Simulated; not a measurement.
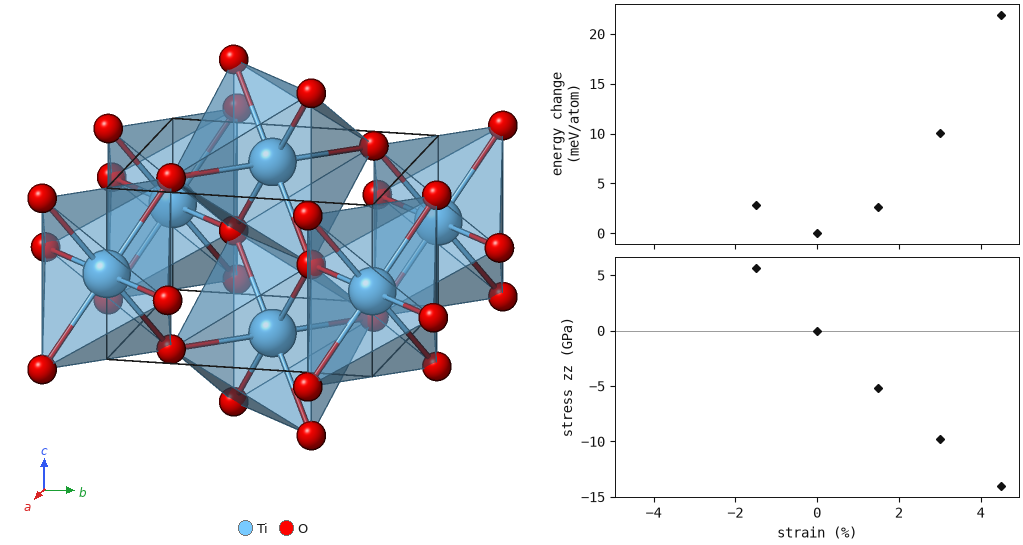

The plot gives the computed energy change and stress zz against strain for TiO₂, space group P4_2/mnm (No. 136). The cell is drawn beside the plot.

Cell as given: a = 4.640 Å, b = 4.640 Å, c = 3.006 Å, α = 90.00°, β = 90.00°, γ = 90.00°; 6 atoms.

Computed with an electronic-structure code: energy, stress and cell of a relaxed crystal along a series of strains, atoms and what the cell freedom names relaxed within the symmetry; stress is positive in compression; plane waves with PAW datasets, Γ-centred k mesh; energies extrapolated to zero smearing. Level: PBE+U, no spin polarisation. Hubbard U_eff: Ti d 4 eV.

- wave cutoff: 420 eV
- k mesh: 6×6×10
- occupations: Gaussian
- smearing width: 0.02 eV
- strain kind: uniaxial along c
- cell freedom: lengths a and b free, angles held

The points at strain −4.5 % and −3.0 % are left out of the plot. What values does the calculation give there?

```csv
strain (%),energy change (meV/atom),stress zz (GPa)
-4.5,27.33,18.45
-3.0,11.71,11.77
```

Wall times with 6 atoms in the input: PBE+U single point, 9.8 s; PBE+U cell relaxation (6 runs), 34 to 58 s each. They ran on one thread of Arm Neoverse V2. This isn't a like-for-like benchmark. The hosts were shared, so the times are rough. The program was a development build.
